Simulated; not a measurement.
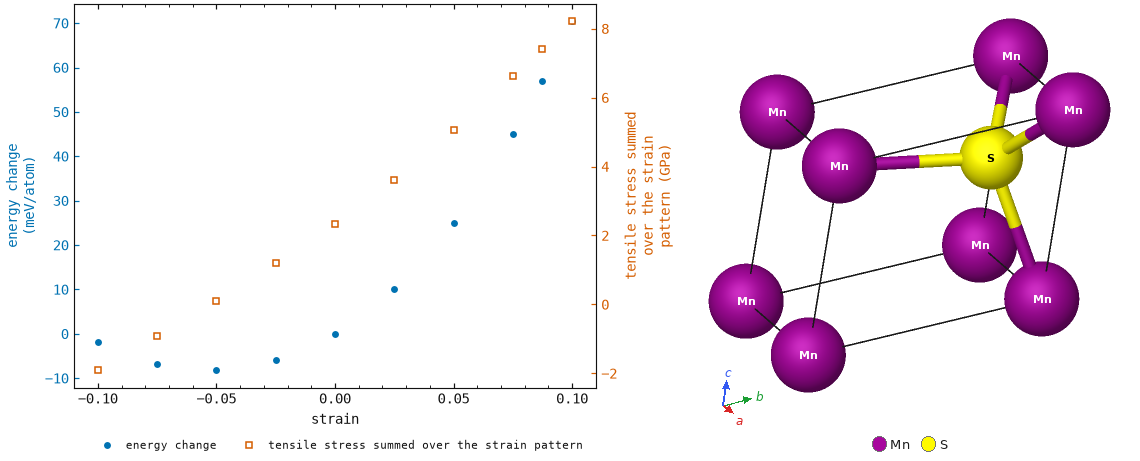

Energy change and tensile stress summed over the strain pattern against strain for MnS, space group F-43m (No. 216). The cell is drawn beside the plot.

The energy falls towards negative values, so the start isn't a stationary minimum along this path. The energy change is −1.91 meV/atom at strain −0.1000 and 70.39 meV/atom at 0.1000; the lowest computed point is at strain −0.0500 (−8.20 meV/atom). The tensile stress summed over the strain pattern rises from −1.9 GPa at strain −0.1000 to 8.2 GPa at 0.1000, and changes sign near −0.052. The slope of stress against strain at the start, which at zero pressure is the clamped-ion constant C22, is 49.4 GPa.

How it was computed, with an electronic-structure code: homogeneous strain of a crystal along one Voigt pattern with engineering shear, fractional coordinates fixed, by plane-wave density functional theory with PAW datasets, free energies less that of the undisturbed cell; scalar-relativistic. Level: PBEsol, collinear spin.

```csv
setting,value
wave cutoff,420 eV
k mesh,14×14×14
occupations,Gaussian
smearing width,0.15 eV
k shift,"(0, 0, 0) (mesh steps)"
start,as given
strain pattern,"(0, 1, 0, 0, 0, 0) (xx yy zz yz xz xy with engineering shear)"
```

Structure:
```
CELL_PARAMETERS angstrom
0.00000 2.80000 2.80000
2.80000 0.00000 2.80000
2.80000 2.80000 0.00000
ATOMIC_POSITIONS crystal
Mn 0.00000 0.00000 0.00000
S 0.75000 0.75000 0.75000
```

Note: reference crystal is not relaxed; state may not be the lowest.

Run times: 10 of the runs behind this (PBEsol single point; inputs of 2 atoms) took 27 to 64 s of wall time each (median 58 s), on one thread of Arm Neoverse V1. Launch command: `dft run input.yaml --threads 1 --pin off --max-ram 2560MiB --backend cpu --events-out ev --progress --plain --runs-dir out`. The hosts were shared, and the program was a development build.
